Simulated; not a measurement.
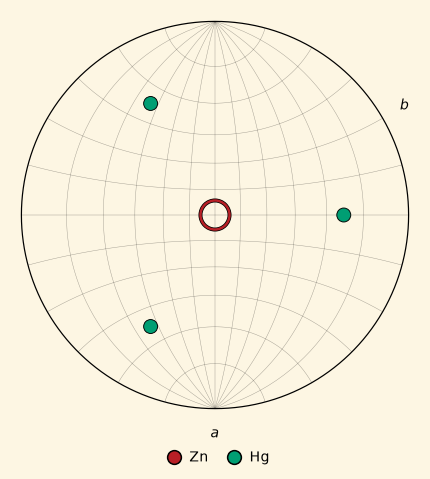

For ZnHgTe₂, the geometry relaxed with the program, DFT PBE, scalar-relativistic, plane waves, PAW: directions from one tellurium atom at (1/3, 2/3, 0.286) to its bonded neighbours, in stereographic projection down c (filled: above the plane of the page or in it, open: below). Symmetry computed with spglib at a tolerance of 0.002 Å; standard conventional cell.

Neighbours are counted up to 3.17 Å for Zn, 3.29 Å for Hg.

```cif
data_structure
_symmetry_space_group_name_H-M 'P 1'
_symmetry_Int_Tables_number 1
_cell_length_a 4.5333
_cell_length_b 4.5333
_cell_length_c 22.2701
_cell_angle_alpha 90.000
_cell_angle_beta 90.000
_cell_angle_gamma 120.000
_cell_volume 396.35
loop_
_atom_site_label
_atom_site_type_symbol
_atom_site_fract_x
_atom_site_fract_y
_atom_site_fract_z
_atom_site_occupancy
Zn1 Zn 0.33333 0.66667 0.16587 1
Hg1 Hg 0.00000 0.00000 0.00177 1
Te1 Te 0.00000 0.00000 0.12984 1
Te2 Te 0.33333 0.66667 0.28585 1
Zn2 Zn 0.00000 0.00000 0.49921 1
Hg2 Hg 0.66667 0.33333 0.33510 1
Te3 Te 0.66667 0.33333 0.46318 1
Te4 Te 0.00000 0.00000 0.61918 1
Zn3 Zn 0.66667 0.33333 0.83254 1
Hg3 Hg 0.33333 0.66667 0.66844 1
Te5 Te 0.33333 0.66667 0.79651 1
Te6 Te 0.66667 0.33333 0.95252 1
```

How many neighbours are there, and at what angles?

4: 1 Zn at 2.67 Å, 3 Hg at 2.84 Å. Angles between bonds: 106° (3×), 113° (3×).

What is the site's symmetry in the crystal?

Point group 3m (C3v), order 6: one threefold axis, three mirror planes. In R3m, No. 160, hexagonal axes this is Wyckoff position 3a.

Timing: the PBE cell relaxation behind this (4 atoms in its input) took 3.5 min on one thread of Intel Xeon 6975P-C (Granite Rapids), with a peak memory of 0.99 GiB. Command: `dft run input.yaml --threads 1 --pin off --max-ram 2560MiB --backend cpu --events-out ev --progress --plain --runs-dir out`. The host was shared with other jobs. The program was a development build.
